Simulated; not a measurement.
Al2Ru

```xyz
6
Lattice="3.1214 0.0000 0.0000 0.0000 3.1214 0.0000 0.0000 0.0000 8.4231" Properties=species:S:1:pos:R:3 pbc="T T T"
Al    0.0000    0.0000    5.6714
Al    1.5607    1.5607    1.4599
Al    0.0000    0.0000    2.9916
Al    1.5607    1.5607    7.2032
Ru    0.0000    0.0000    8.3590
Ru    1.5607    1.5607    4.1475
```

Space group I4mm; a cell that goes back to a database of computed crystals (as listed there, or changed since), not necessarily the ambient phase; not relaxed (largest force 1.5 eV/Å); computed pressure about 2 GPa in this cell; computed without spin polarisation.

Level of theory: DFT PBEsol, scalar-relativistic, plane waves, PAW.

The density is the valence pseudo-density of a PAW calculation; it isn't the true density close to the nuclei.

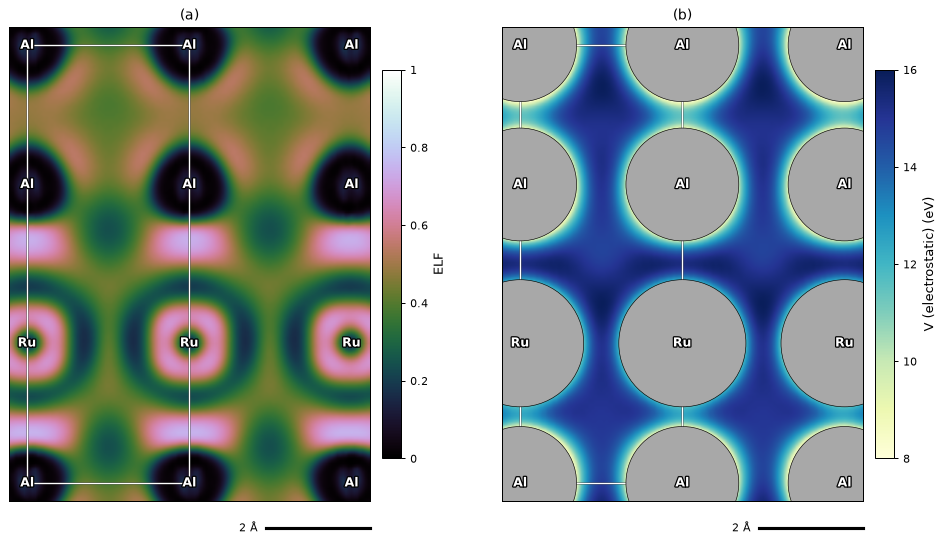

Figure 1. (a) electron localisation function; (b) electrostatic potential (local pseudopotential plus Hartree) felt by an electron on the (100) plane of the conventional cell. Grey discs cover the atomic cores in the potential map.

**Describe what can be read from this map.**

- The plane passes through Al and Ru nuclei.
- Al–Al (2.68 Å): the ELF is about 0.50 at the midpoint.
- Al–Ru (2.69 Å): the ELF is about 0.50 at the midpoint.
- The features right at Ru lie inside the PAW spheres, where the map follows smoothed inner orbitals and isn't to be read closely.
- Outside the cores the potential energy rises away from the atoms and is highest about 1.7 Å from the nearest atoms; its zero is arbitrary.

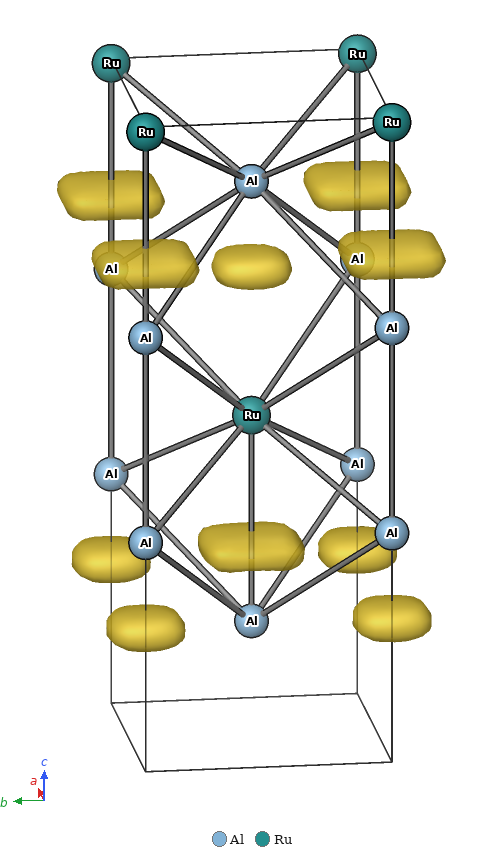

Figure 2. Isosurface of the ELF at 0.65 (yellow), seen at an oblique angle. Core shells and regions of very low density are left out. Sticks mark near contacts.

**Identify the bonds, lone pairs and shells in this picture.**

The ELF exceeds this value in two lobes of the valence shell of Al pointing towards Ru (polar bonds) and two pockets between the atoms, centred on no nucleus (multi-centre or interstitial), counted in one cell of 6 atoms. Regions shared between cells count once. Along the contacts the grid gives the following. Al–Ru (2.49 Å): the ELF is about 0.40 at the midpoint.

**Does the calculation make it a metal, or give it a gap?**

It is gapless in this calculation (a metal or semimetal).

The PBEsol single point behind this (3 atoms in its input) needed 29 s of wall time on 2 threads of Intel Xeon Platinum 8488C (Sapphire Rapids), with a peak memory of 0.87 GiB. The command was `dft run input.yaml --threads 2 --pin off --max-ram 5120MiB --backend cpu --events-out ev --progress --plain --runs-dir out`. The host was shared, and the program was a development build.
